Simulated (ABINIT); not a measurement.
System: PbSe (space group Fm-3m).

Computed with ABINIT 10.8.3: plane-wave DFT, no spin polarisation; energies at scaled volumes of the given cell, shape and fractions fixed, counted from the fit's minimum, third-order Birch-Murnaghan fit. All runs: no spin polarisation.

k mesh 8×8×8; occupations Fermi–Dirac; smearing width 0.05 eV.

Settings that differ: revPBE + D3: wave cutoff 463 eV, potentials JTH-PAW-PBE-v2.0; PBE: wave cutoff 327 eV, potentials JTH-PAW-PBE-v2.0; LDA-Teter: wave cutoff 463 eV, potentials JTH-PAW-LDA-v2.0; BP86: wave cutoff 408 eV, potentials JTH-PAW-PBE-v2.0-sp; LDA: wave cutoff 327 eV, potentials JTH-PAW-LDA-v2.0.

Describe the result: the energy against volume, with one curve for each functional. The cases: revPBE + D3; PBE; LDA-Teter; BP86; LDA.

The fitted equilibrium volumes, smallest first, are LDA 27.547, LDA-Teter 27.577, revPBE + D3 29.904, PBE 30.098, BP86 30.192 Å³/atom. The fitted bulk moduli, smallest first, are revPBE + D3 41.7, PBE 45.2, BP86 48.9, LDA 57.1, LDA-Teter 57.5 GPa.

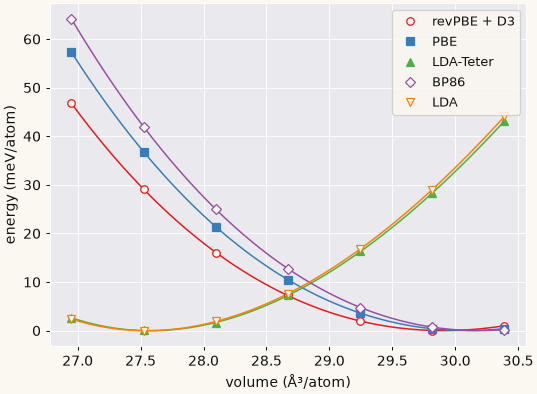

Caveats: pressures at fixed basis lie under the slope of the energies; spin-orbit coupling left out, heavy elements; the cutoff is too low for a sound stress, which is left out (revPBE + D3, PBE, LDA-Teter, LDA).

Wall time of the runs with 2 atoms in the input: LDA equation of state, 61 s; PBE equation of state, 67 s; BP86 equation of state, 72 s; LDA-Teter equation of state, 99 s; revPBE+D3 equation of state, 1.8 min. They ran on one thread of Arm Neoverse V1 or Arm Neoverse V2. Launch command: `abinit run.abi > log 2>&1`. Each time covers all that its run computed. The hosts were shared with other jobs.
